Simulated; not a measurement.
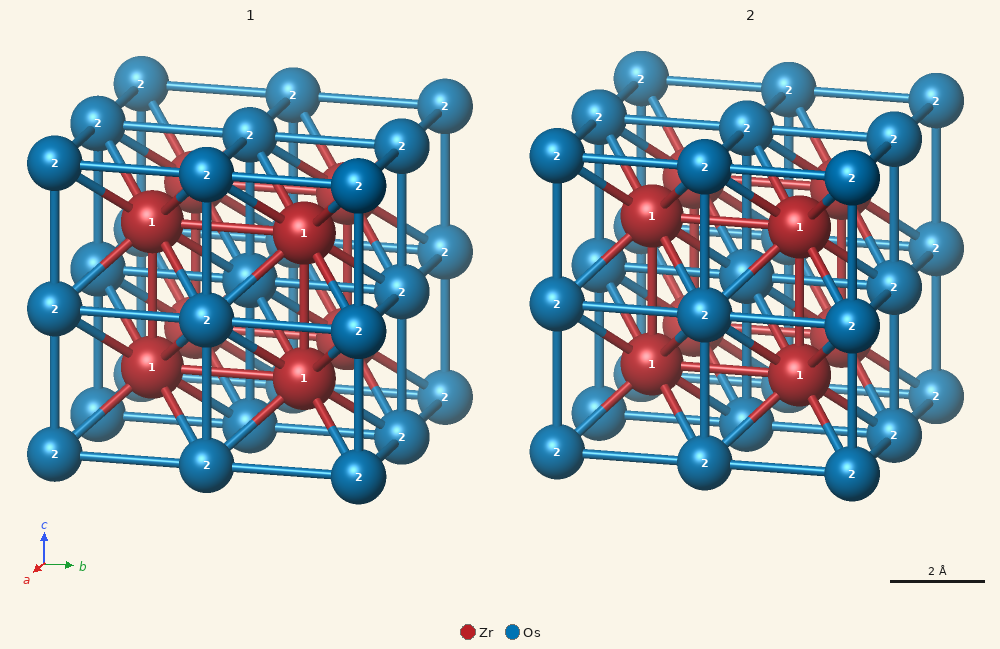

Two geometries of a crystal of ZrOs (set up in Pm-3m): one is the relaxed structure, the other was perturbed away from it. A ball-and-stick model of the cell of the calculation, repeated 2 × 2 × 2 with one cell outlined, seen slightly off an axis.

All numbers below come from DFT PBE, scalar-relativistic, plane waves, PAW. Set-up: plane-wave cutoff 420 eV; k-point mesh 12 × 12 × 12; occupations gaussian; smearing width 0.1 eV; no spin polarisation.

Question: Which one is perturbed?

Answer: Structure 1 is the perturbed one. Biaxial strain in the a–b plane, +3.0 %, is applied. The c axis and the atoms are relaxed. Energy change: +40.3 meV per atom. Pressure: −0.1 GPa before, −7.8 GPa after. The principal stresses (compression positive) are 0.0 GPa along c and −11.7 GPa across it. The volume changes by +4.2 %, with a = b 3.282 → 3.381 Å (+3.0 %), c 3.282 → 3.224 Å (−1.8 %). No atom moves by more than 0.005 Å relative to the cell. Near-neighbour distances before and after: Zr–Zr 3.282 → 3.224 to 3.381 Å, Os–Os 3.282 → 3.224 to 3.381 Å, Os–Zr 2.842 → 2.883 Å. The space group (tolerance 0.01 Å) goes from Pm-3m (No. 221) to P4/mmm (No. 123).

Wall time of the runs with 2 atoms in the input, where recorded: PBE single point, 2.9 s; PBE cell relaxation, 19 s. They ran on one thread (processor not recorded). The times give a sense of scale, and aren't a controlled comparison. The program was a development build.
